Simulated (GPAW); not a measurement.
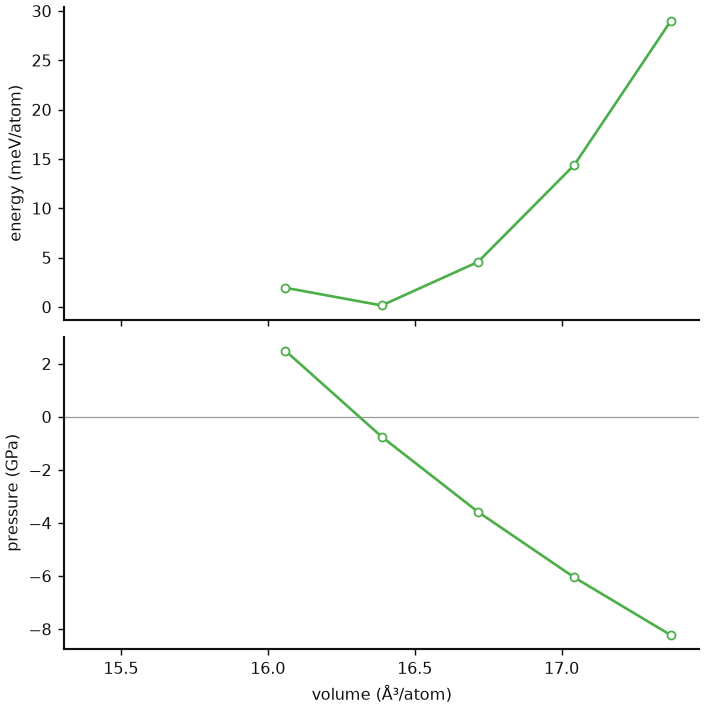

Plotted: energy and pressure against volume for AlAu₂, space group I4/mmm (No. 139).

Cell as given: a = 4.994 Å, b = 4.994 Å, c = 4.994 Å, α = 140.89°, β = 140.89°, γ = 56.50°; 3 atoms.

How it was computed, with GPAW 26.7.0: PAW DFT in plane waves, on a grid or in atomic orbitals, no spin polarisation; energies at scaled volumes of the given cell, shape and fractions fixed, counted from the fit's minimum, third-order Birch-Murnaghan fit. Level: PBEsol.

- k mesh: 11×11×11
- occupations: Fermi–Dirac
- smearing width: 0.05 eV
- potentials: PAW data sets made by gpaw setup for the functional
- wave cutoff: 600 eV
- program settings: basis pw

The points at volume 15.40 Å³/atom and 15.73 Å³/atom are left out of the plot. What values does the calculation give there?

```tsv
volume (Å³/atom)	energy (meV/atom)	pressure (GPa)
15.40	27.70	10.36
15.73	10.80	6.17
```

Note: spin-orbit coupling left out, heavy elements; the atomic fractions, and in a volume scan the shape, are frozen while scaling, which makes layered, chain and framework solids too stiff.

Time and hardware: the PBEsol equation of state behind this (3 atoms in its input) took 11 min on 4 MPI ranks of Intel Xeon at 2.5 GHz (Skylake/Cascade Lake). The host was shared with other jobs, which can slow a run.
